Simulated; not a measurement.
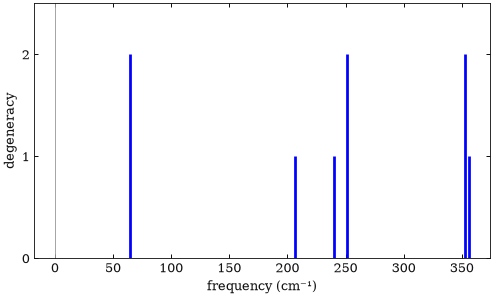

Method: harmonic phonon frequencies at the zone centre with atoms at rest in the given cell, without the long-range term of polar modes, the three translations left out, imaginary frequencies are negative; plane waves with PAW datasets, Γ-centred k mesh. Level: PBE, no spin polarisation.

- wave cutoff: 420 eV
- k mesh: 12×12×12
- occupations: fixed
- volume relative to the relaxed cell: 0.98
- phonon method: linear response

Starting cell:
```
Al Ga As
1.0
     2.01511    1.16343    6.57889
    -2.01511    1.16343    6.57889
     0.00000   -2.32685    6.57889
Al Ga As
1 1 2
Direct
  0.99973 0.99973 0.99973
  0.50016 0.50016 0.50016
  0.12467 0.12467 0.12467
  0.62544 0.62544 0.62544
```

Zone-centre optical phonon frequencies (the three acoustic modes are left out) for AlGaAs₂, space group R3m (No. 160).

No frequency is imaginary, so the structure is stable to these displacements (zone-boundary modes weren't tested here). The highest mode lies at 356.2 cm⁻¹ (without the field of polar modes). The optical modes lie at 64.6 (×2), 206.4, 239.8, 251.5 (×2), 352.4 (×2), 356.2 cm⁻¹.

Keep in mind: response not fully shown to be converged on the k mesh.

Run time: the PBE phonon run behind this took 12 min of wall time on 2 threads of Intel Xeon 6975P-C (Granite Rapids), with a peak memory of 5 GiB. The command was `dft run input.yaml --threads 2 --pin off --max-ram 7168MiB --backend cpu --events-out ev --progress --plain --runs-dir out`. The host was shared, so the time is rough. The program was a development build.
